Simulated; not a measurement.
```
Co W
1.0
     3.56687    0.00000    0.00000
     0.00000    3.56687    0.00000
     0.00000    0.00000    3.56687
Co W
3 1
Direct
  0.50000 0.50000 0.00000
  0.50000 0.00000 0.50000
  0.00000 0.50000 0.50000
  0.00000 0.00000 0.00000
```

Space group Pm-3m; a cell that goes back to a database of computed crystals (as listed there, or changed since), not necessarily the ambient phase; spin-polarised.

Method: DFT r2SCAN, scalar-relativistic, plane waves, PAW.

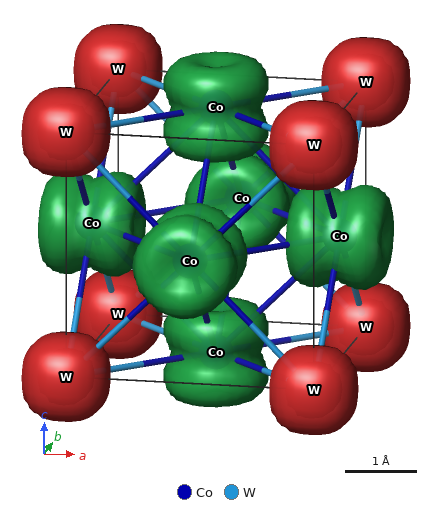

Co3W. Isosurfaces of the magnetisation density (up minus down) at +0.04 (green) and −0.04 e/Å³ (red), seen slightly off an axis. Sticks mark near contacts.

Core electrons are frozen (PAW), and the valence fields are smoothed inside the atomic spheres.

**Which atoms carry the moments, and with what signs?**

The largest spin moments sit on Co: +0.5 μB (×3) in one cell of 4 atoms, with smaller moments on other sites: W (up to −0.18 μB): parallel moments on the main sites in this solution. The cell of the calculation (4 atoms) carries 1.0 μB of net spin moment.

A run of the r2SCAN single point behind this (4 atoms in its input) took 2.5 min of wall time on one thread of Intel Xeon at 2.5 GHz (Skylake/Cascade Lake), with a peak memory of 0.66 GiB. The host was shared with other jobs. The program was a development build.
